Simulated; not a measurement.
**ZrN: density, localisation and related maps**

```
Zr N
1.0
     4.64015    0.00000    0.00000
     0.00000    4.64015    0.00000
     0.00000    0.00000    4.64015
Zr N
4 4
Cartesian
  0.0000 0.0000 0.0000
  2.3201 2.3201 0.0000
  2.3201 0.0000 2.3201
  0.0000 2.3201 2.3201
  2.3201 0.0000 0.0000
  0.0000 2.3201 0.0000
  0.0000 0.0000 2.3201
  2.3201 2.3201 2.3201
```

Space group Fm-3m; a structure taken from a database or generated by program, which may or may not match a known phase; changed on purpose from its base cell (volume × 1.03); computed pressure about −7 GPa in this cell; computed without spin polarisation.

Method: DFT PBE, scalar-relativistic, plane waves, PAW.

Core electrons are frozen (PAW), and the valence fields are smoothed inside the atomic spheres.

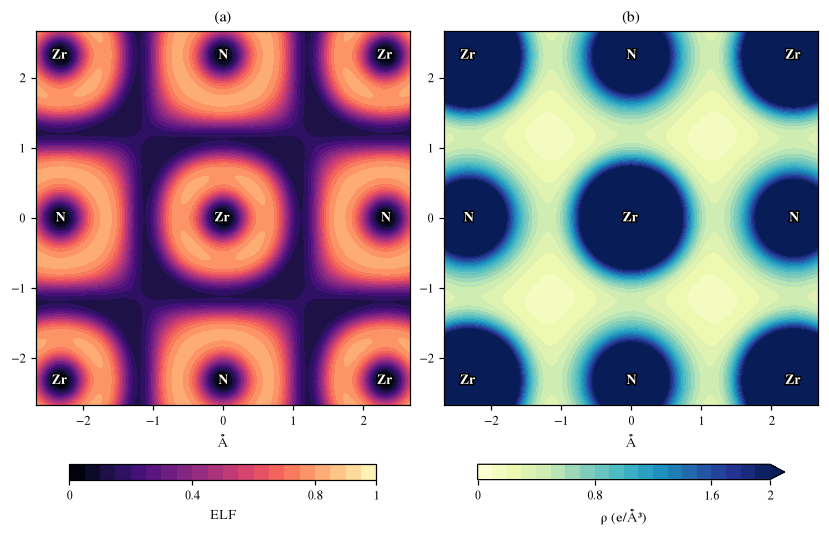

Figure 1. (a) electron localisation function; (b) valence electron density on the (010) plane of the conventional cell.

Q: Interpret the plot.

A:
- Atoms in the plane: Zr and N.
- Zr–N (2.32 Å): ρ is about 0.43 e/Å³ halfway; the ELF peaks at about 0.80 in the valence shell of N, 0.7 Å from its nucleus, and drops to about 0.15 between the two atoms: no localised pair shows between them.
- Between the atoms the lowest density in this plane is 0.16 e/Å³.
- The features right at Zr lie inside the PAW spheres, where the map follows smoothed inner orbitals and isn't to be read closely.

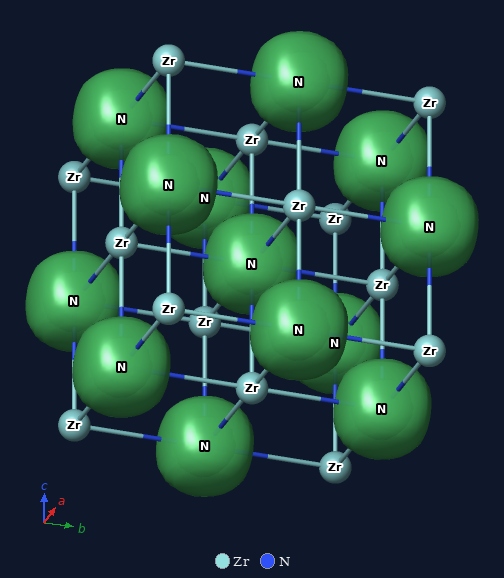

Figure 2. Isosurface of the electron localisation function at 0.75 (green), seen at an oblique angle. Core shells and regions of very low density are left out. Sticks mark near contacts.

Q: What do the ELF domains correspond to?

A: The surface consists of four regions wrapped around N (the valence shell of each), counted in one cell of 8 atoms. Any copies at cell faces, edges or corners count once.

Q: Does the calculation make it a metal, or give it a gap?

A: It is metallic or semimetallic at this level of theory: no gap opens.

Run time: the PBE single point behind this (2 atoms in its input) took 7.8 s of wall time on one thread of AMD EPYC 7R43 (Zen 3), with a peak memory of 0.42 GiB. The command was `dft run input.yaml --threads 1 --pin off --max-ram 2560MiB --backend cpu --events-out ev --progress --plain --runs-dir out`. The host was shared, and the program was a development build.
